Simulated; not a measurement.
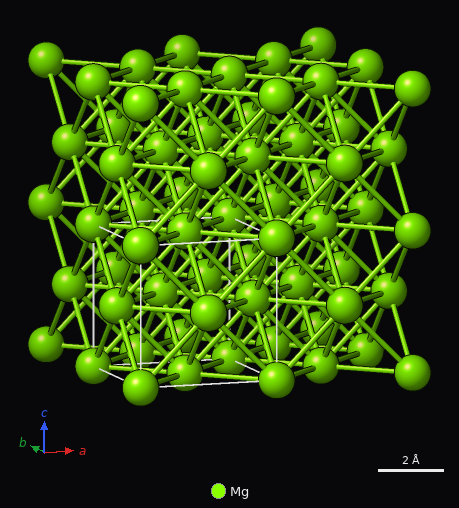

Reference structure: a symmetric starting cell of Mg. Style: ball-and-stick. Shown: the conventional cell (4 times the calculation's cell), repeated 2 × 2 × 2 with one cell outlined, slightly off an axis. Lengths and directions refer to the drawn axes.

Computed with DFT PBE, scalar-relativistic, plane waves, PAW. (plane-wave cutoff 420 eV; k-point mesh 16 × 16 × 16; occupations gaussian; smearing width 0.1 eV; no spin polarisation)

Change: All lengths are scaled by −2.9 % (volume −8.4 %), the atoms keeping their fractional coordinates. No relaxation follows. The starting cell wasn't computed here and needn't be at equilibrium, so the pressure needn't be due to the change alone.

Question: What does the calculation give for the changed structure?

Answer: Some distances before and after: Mg–Mg 3.174 → 3.083 Å. The space group stays Fm-3m (No. 225). The pressure is 4.8 GPa (not all of it need come from the change, since the unchanged cell can be under pressure at this level too). All forces vanish by symmetry.

Drawn alike, the variant:

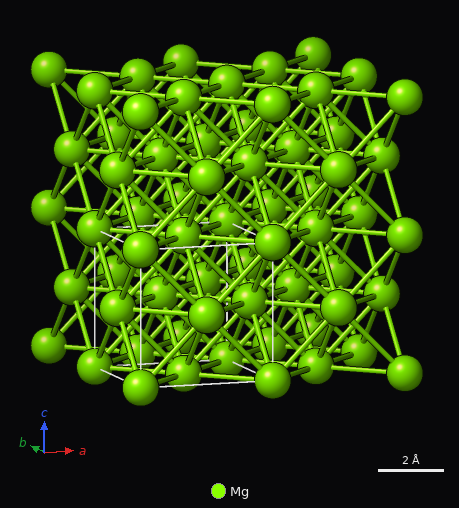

The PBE single point behind this took 4.4 s of wall time on one thread (processor not recorded). The program was a development build.
